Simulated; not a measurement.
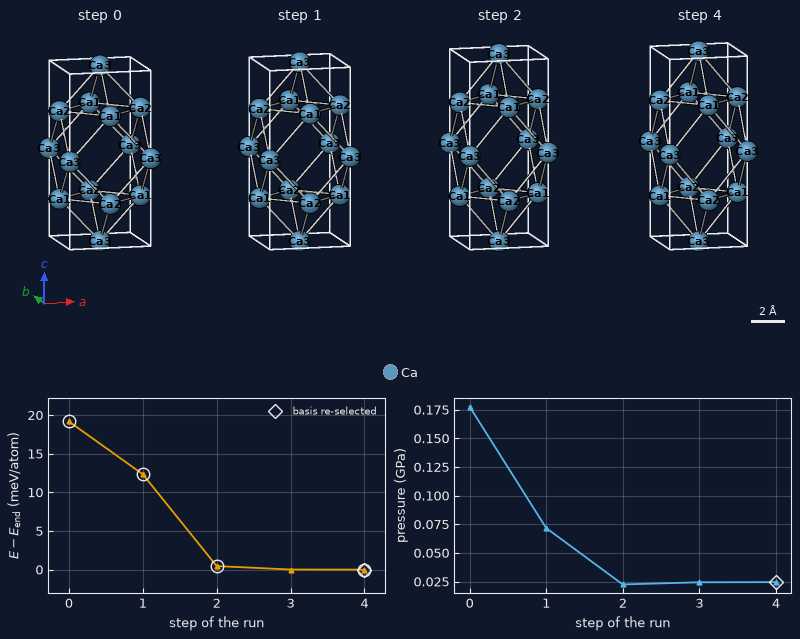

Frames of a relaxation of a crystal of Ca (set up in I4/mmm) (coarse preliminary run), marked on the history of the run. A ball-and-stick model of the conventional cell (2 times the calculation's cell), seen slightly off an axis. Lengths and directions refer to the drawn axes.

Case: 2 of 2 Li taken out, relaxed.

Computed with DFT PBE, scalar-relativistic, plane waves, PAW.

Input file:
```yaml
crystal:
  lattice:
    - [-2.6049293166, 2.6049293166, 5.5573340935]
    - [2.6049293166, -2.6049293166, 5.5573340935]
    - [2.6049293166, 2.6049293166, -5.5573340935]
  atoms:
    - { symbol: Ca, position: [0.75, 0.25, 0.5] }
    - { symbol: Ca, position: [0.25, 0.75, 0.5] }
    - { symbol: Ca, position: [0.5, 0.5, 0.0] }
basis:
  ecutwfc: 420
kpoints:
  mp_grid: { grid: [6, 6, 6] }
hamiltonian:
  xc: pbe
scf:
  occupations: { method: gaussian, width: 0.1 }
output:
  forces: true
  stress: true
  eigenvalues: true
relax:
  adjacent_minimum: "off"
  f_tol: 0.0325
  max_steps: 70
  cell: { stress_tol: 0.24 }
```

Run as
```bash
dft run input.yaml --threads 2 --pin off --max-ram 5120MiB --backend cpu --events-out ev --progress --plain --runs-dir out
```

**What happens along the run?**

The atoms keep their places relative to the cell (all moves are under 0.005 Å). The drawn cell changes as follows: a = b 5.210 → 4.994 Å (−4.1 %), c 11.115 → 12.038 Å (+8.3 %); the volume changes by −0.5 %. Among the contacts that change: Ca1–Ca2 3.684 → 3.531 Å, Ca1–Ca3 3.809 → 3.910 Å. The space group stays I4/mmm (No. 139). The energy falls by 19.2 meV per atom in 3 accepted moves (4 points after the start). All forces vanish by symmetry, so only the cell relaxes. Pressure: 0.18 GPa at the start and 0.02 GPa at the end. At 1 point the geometry stayed and the basis and grid were re-selected for the new cell (energy shift of less than 0.05 meV per atom at most each time). Cost: 8.7 s on 2 threads of AMD EPYC 7B13 (Zen 3), with other jobs on the host, peak memory 0.51 GiB. Energy changes below include the shifts from bases selected anew. From step 0 to 1: volume +0.5 %, energy −6.8 meV per atom. From step 1 to 2: volume −0.7 %, energy −11.9 meV per atom. From step 2 to 4: volume −0.3 %, energy −0.5 meV per atom.
